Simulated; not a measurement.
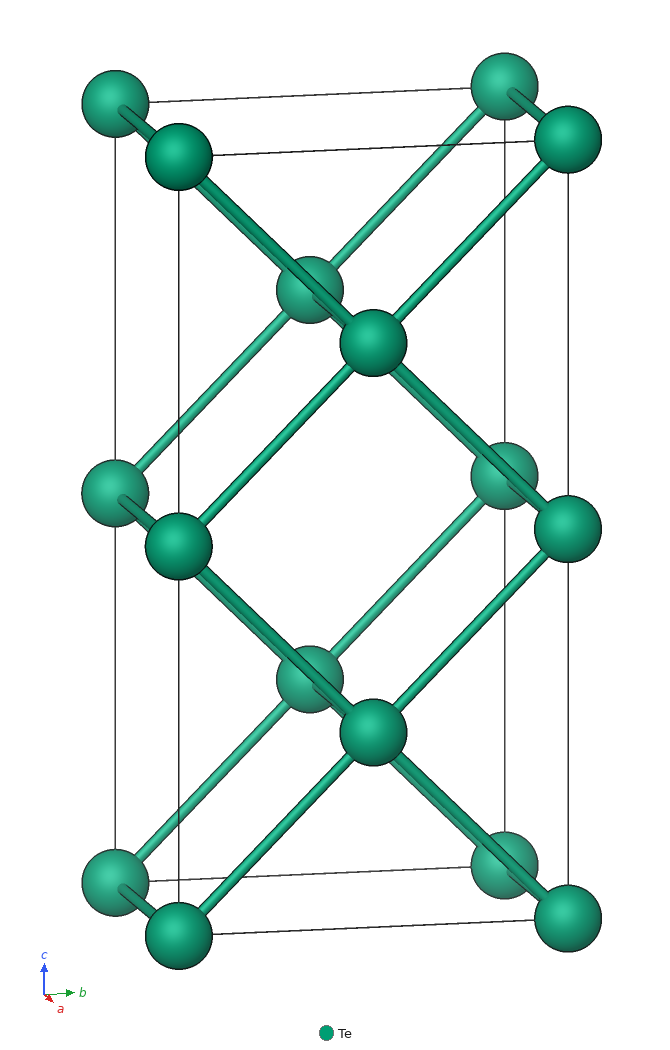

The image is a ball-and-stick drawing of a crystal, viewed slightly off an axis. Atoms at the boundary of the unit cell (the box) are drawn once for each face, edge or corner they touch.

Q: Determine the atoms per cell.

A: 4 (tellurium), counting shared atoms by their share.

Q: If the small displacements are ignored, what structure is it?

A: Strictly the space group is Cmmm (No. 65, within 0.01 Å). It is a distorted form of a primitive cubic structure, space group Pm-3m (No. 221) within 0.25 Å: simple cubic (α-Po type).

Its origin is a structure listed in the Materials Project. Cell shown after relaxation with DFT PBEsol, scalar-relativistic, plane waves, PAW.

The PBEsol cell relaxation behind this (4 atoms in its input) took 3.3 min of wall time on one thread (processor not recorded). The program was a development build.
